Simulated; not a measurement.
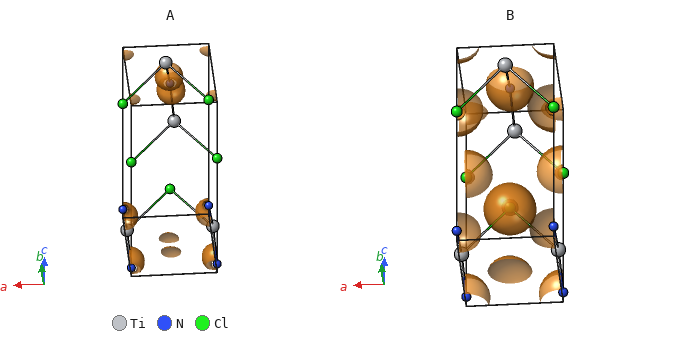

TiNCl: densities of the states in two energy windows, as isosurfaces (each at a level of its own) in the conventional cell.

Space group Pmmn; not relaxed (largest force 0.6 eV/Å).

Method: DFT r2SCAN, scalar-relativistic, plane waves, PAW.

Core electrons are frozen (PAW), so the fields are smoothed inside the atomic spheres.

Match the panels to the energy ranges (zero at the valence-band maximum): −16.3 to −13.9 eV and −0.6 to 0.0 eV.

Panel A: −0.6 to 0.0 eV, the top of the valence band, mainly N 2p (80 %) and Ti 3d (20 %).
Panel B: −16.3 to −13.9 eV, a separate group of bands (semicore or deep states), mainly Cl 3s (45 %) and N 2s (40 %).
The characters are Löwdin shares on a minimal set of atomic orbitals.

The run took 9.1 s on 2 threads of Intel(R) Xeon(R) Processor @ 2.70GHz, with other jobs on the host, peak memory 0.66 GiB.
